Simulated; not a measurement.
Consider LiTi₂O₄.

Space group Imm2; the calculation finds a residual pressure of about −7 GPa at this fixed cell. It comes out metallic at this level (no spin, no Hubbard term), which in such compounds can be an artefact. The cell comes from a database of computed structures, not from a measurement.

```
Li Ti O
1.0
     3.83833    0.00000    0.00000
     0.00000    4.06507    0.00000
     0.00000    0.00000    9.12137
Li Ti O
2 4 8
Direct
  0.00000 0.00000 0.32374
  0.50000 0.50000 0.82374
  0.00000 0.50000 0.11283
  0.50000 0.00000 0.61283
  0.50000 0.50000 0.39133
  0.00000 0.00000 0.89133
  0.50000 0.50000 0.15566
  0.00000 0.00000 0.65566
  0.00000 0.00000 0.10617
  0.50000 0.50000 0.60617
  0.50000 0.00000 0.39539
  0.00000 0.50000 0.89539
  0.00000 0.50000 0.34724
  0.50000 0.00000 0.84724
```

The calculation used DFT PBEsol, scalar-relativistic, plane waves, PAW.

Which states lie at the band edges, or at the Fermi level if it is a metal?

The calculation finds no gap at the Fermi level (semilocal functionals can close small gaps). The states at the Fermi level: Ti 3d (85 %) and O 2p (15 %) by Löwdin projection on a minimal orbital set; in space Ti about 65 %, O about 35 % and Li little. The two measures disagree here: the projection uses a minimal set of atomic orbitals, while the spatial cells share out diffuse density by volume.

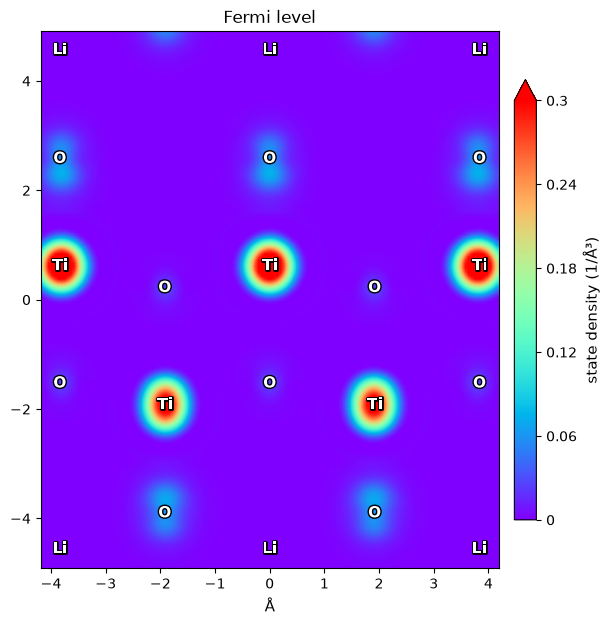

Computed densities of these states (window −0.25 to +0.25 eV about the Fermi level) on the (010) plane of the conventional cell.

The plotted fields are those of the smooth pseudo-waves, so they aren't physical inside the PAW spheres.

Cost of the run: 13 s on 2 threads of Intel(R) Xeon(R) Processor @ 2.70GHz (shared host), peak memory 0.48 GiB.
